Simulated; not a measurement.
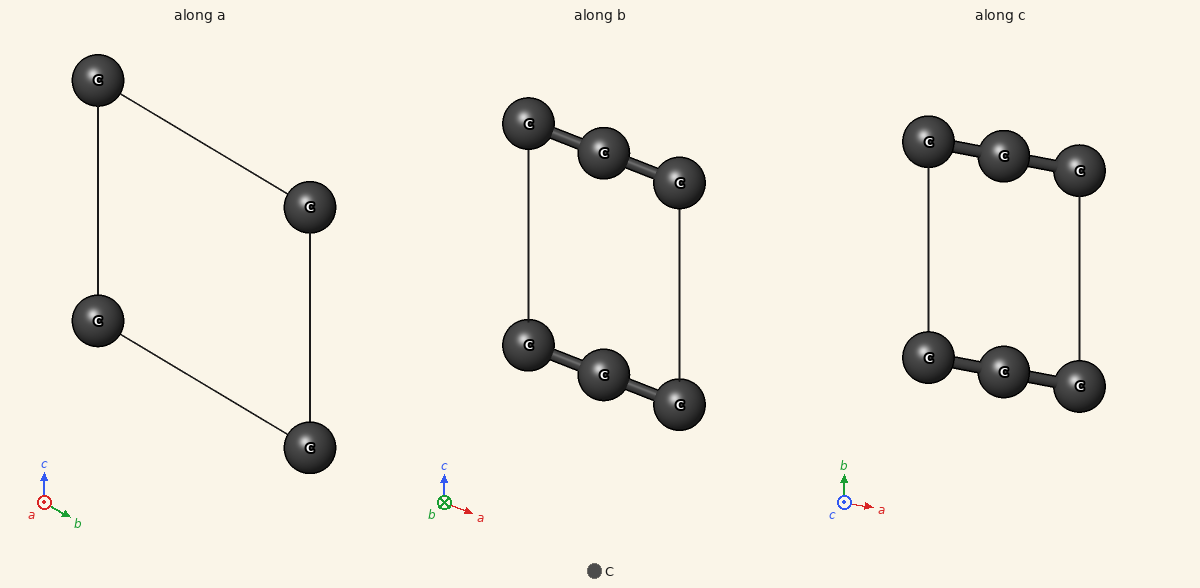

Shown here is a ball-and-stick view of the crystal, taken along the a axis, along the b axis and along the c axis. The box is the unit cell; atoms on or close to its faces, edges and corners are drawn wherever they repeat.

Edges and angles: a = 2.566 Å, b = 3.908 Å, c = 4.014 Å, α = 119.13°, β = 108.64°, γ = 90.00°.

Connected in the drawing: C–C up to 1.76 Å (cut-off distances).

The composition is C.

### How many neighbours does C have, and of what kind?

Each C has two C in a linear arrangement at about 1.3 Å.

### What kind of network do the bonds form?

The bonds build C chains along [100].

### Which symmetric structure lies closest to this one?

Strictly the space group is Cmmm (No. 65, within 0.01 Å). It is a distorted form of a primitive hexagonal structure, space group P6/mmm (No. 191) within 0.25 Å: simple hexagonal.

The cell started as a structure based on an entry of the Crystallography Open Database. Cell shown after relaxation with the program, DFT PBE, scalar-relativistic, plane waves, PAW.

The PBE cell relaxation behind this (2 atoms in its input) took 10 s of wall time on 2 threads of Arm Neoverse V2, with a peak memory of 0.55 GiB. Command: `dft run input.yaml --threads 2 --pin off --max-ram 5120MiB --backend cpu --events-out ev --progress --plain --runs-dir out`. The host was shared, so the time is rough. The program was a development build.
